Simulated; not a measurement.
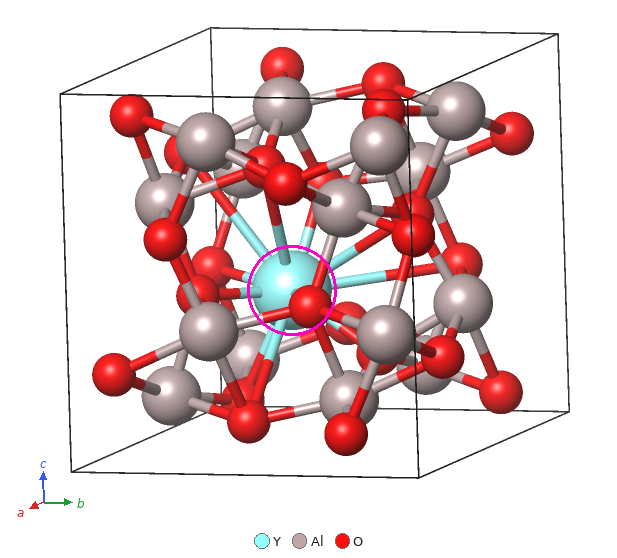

Ball-and-stick representation of a periodic structure, projected slightly off an axis. Atoms at the boundary of the simulation cell (the box) are drawn once for each face, edge or corner they touch.

Cell dimensions are a = 6.999 Å, b = 6.999 Å, c = 6.999 Å, α = 85.72°, β = 85.72°, γ = 85.72°.

Connected in the drawing: Al–O up to 2.30 Å, O–Y up to 3.33 Å (cut-off distances).

The composition is YAl15O24.

Which of the Bravais lattices applies?

Answer. Rhombohedral (trigonal R) lattice; the crystal system is trigonal.

How many neighbours does Al have, and of what kind?

Answer. Six O in a distorted octahedral arrangement at about 1.8 to 2.1 Å. Some metal-metal contacts may not be counted.

Does the bonding give isolated units, chains, sheets or a framework?

Answer. The bonds build a three-dimensional framework.

Provenance: a structure as deposited in the Crystallography Open Database, repeated into a supercell with a point defect put in. The atoms were relaxed in a fixed cell with the program, DFT, PBE, plane-wave PAW, scalar-relativistic, frozen cores.

At this level of theory the cell isn't at rest (compressed, at 17 GPa), so its distances can differ from those at equilibrium, the more so the softer the solid.

Run time: the run behind this (40 atoms in its input) took 57 s of wall time on 4 threads of Intel Xeon 6975P-C (Granite Rapids), with a peak memory of 1.7 GiB. The command was `dft run input.yaml --threads 4 --pin off --max-ram 8192MiB --backend cpu --events-out ev --progress --plain --runs-dir out`. The host was shared, so the time is rough. The program was a development build.
